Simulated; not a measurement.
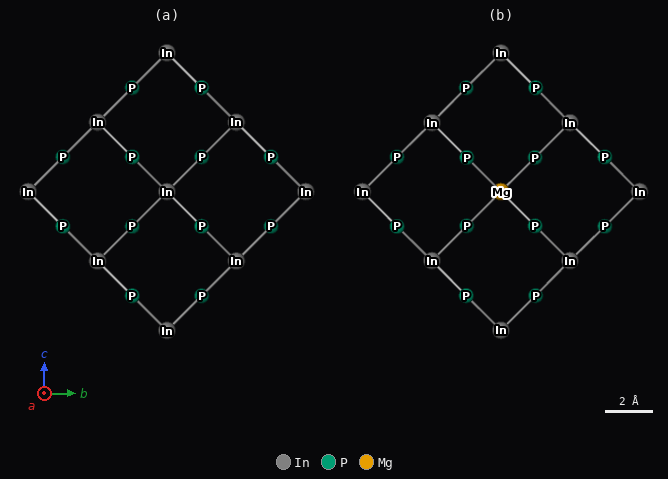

Left: perfect InP. Right: the same region with one point defect, after relaxing the atoms in a supercell of 54 sites. Style: ball-and-stick. Shown: the atoms within 6.0 Å of one point, in a slice 5.0 Å thick across the line of sight, along the a axis.

Theory: DFT PBE, scalar-relativistic, plane waves, PAW. Set-up: plane-wave cutoff 420 eV; k-point mesh 2 × 2 × 2; occupations gaussian; smearing width 0.02 eV; collinear spin. The cell is small and the k-mesh coarse, so the numbers are rough. The axes drawn are those of the host's conventional cell.

Question: What kind of defect was made?

Answer: An indium atom is replaced by magnesium.

The charge state of the cell is 0.

Question: What does the relaxation do around it?

Answer: In the host the In atom has 4 P at 2.58 Å; the Mg atom ends with 4 P at 2.54 to 2.55 Å. Of the host's atoms, an indium atom moves furthest from its site, by 0.04 Å.

Wall-clock times with 54 atoms in the input, where recorded: PBE single point, 4.2 s; PBE relaxation, 2.7 min. They ran on 8 threads of AMD EPYC 9R45 (Zen 5). This isn't a like-for-like benchmark. The machines were shared, so the times are rough. The program was a development build.
